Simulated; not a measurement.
Rh

Input

```
crystal:
  lattice:
    - [2.5112415168, 0.0, 0.0]
    - [-1.2556207584, 2.5121626075, 0.0]
    - [0.0, 0.0, 8.3488068906]
  atoms:
    - { symbol: Rh, position: [0.0, 0.0, 0.0] }
    - { symbol: Rh, position: [0.3333333333, 0.6666666667, 0.25] }
    - { symbol: Rh, position: [0.0, 0.0, 0.5] }
    - { symbol: Rh, position: [0.6666666667, 0.3333333333, 0.75] }
basis:
  ecutwfc: 420
kpoints:
  mp_grid: { grid: [18, 18, 6] }
hamiltonian:
  xc: lda
  pseudopotentials: { kind: paw, paw: { folder: soft_1 } }
scf:
  occupations: { method: gaussian, width: 0.15 }
output:
  forces: true
  stress: true
  eigenvalues: true
  write_density: true
  write_potential: true
  elf: true
  volumetric_format: npy
```

Command:

```sh
dft run input.yaml --threads 2 --pin off --max-ram 4096MiB --backend cpu --events-out ev --progress --plain --runs-dir out
```

Below, planes, directions and counts refer to the conventional cell (a = 2.51 Å, b = 5.02 Å, c = 8.35 Å, α = 90.00°, β = 90.00°, γ = 90.00°).

Space group Cmcm; a point of a scan over the structure, not its minimum; a structure from a database of computed crystals, not necessarily the ambient phase; changed on purpose from its base cell (strain +e along x and -e along y -0.0733, strain +e along z and -e/2 along x and y -0.0367); not relaxed (largest force 0.4 eV/Å); computed pressure about 8 GPa in this cell; computed without spin polarisation; PAW files of the earlier set (soft_1).

Level of theory: DFT LDA, scalar-relativistic, plane waves, PAW.

**Predict the valence pseudo-density and electron localisation function between the atoms.**

Rh–Rh (2.51 Å): ρ at the midpoint is about 0.51 e/Å³; the ELF is about 0.25 at the midpoint (no shared electron pair shows on this line).
Rh–Rh (2.81 Å): ρ is about 0.32 e/Å³ halfway; the ELF is about 0.25 at the midpoint (no localised pair shows between them).

**Metal or insulator at this level of theory?**

It has no gap at the Fermi level at this level of theory.

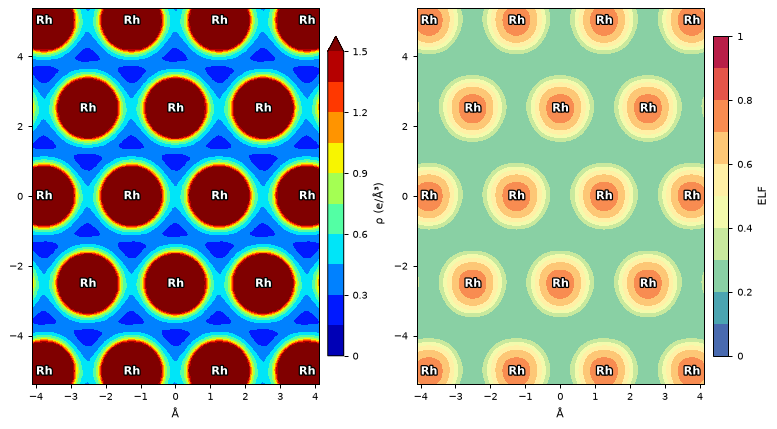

Computed valence pseudo-density and electron localisation function on the (001) plane of the conventional cell, in this order. 

In a PAW calculation such maps are meaningful between the atoms, not at the nuclei.

Cost: the LDA single point behind this (4 atoms in its input) took 44 s of wall time on 2 threads of Arm Neoverse N1, with a peak memory of 0.7 GiB. The host was shared, so the time is rough. The program was a development build.
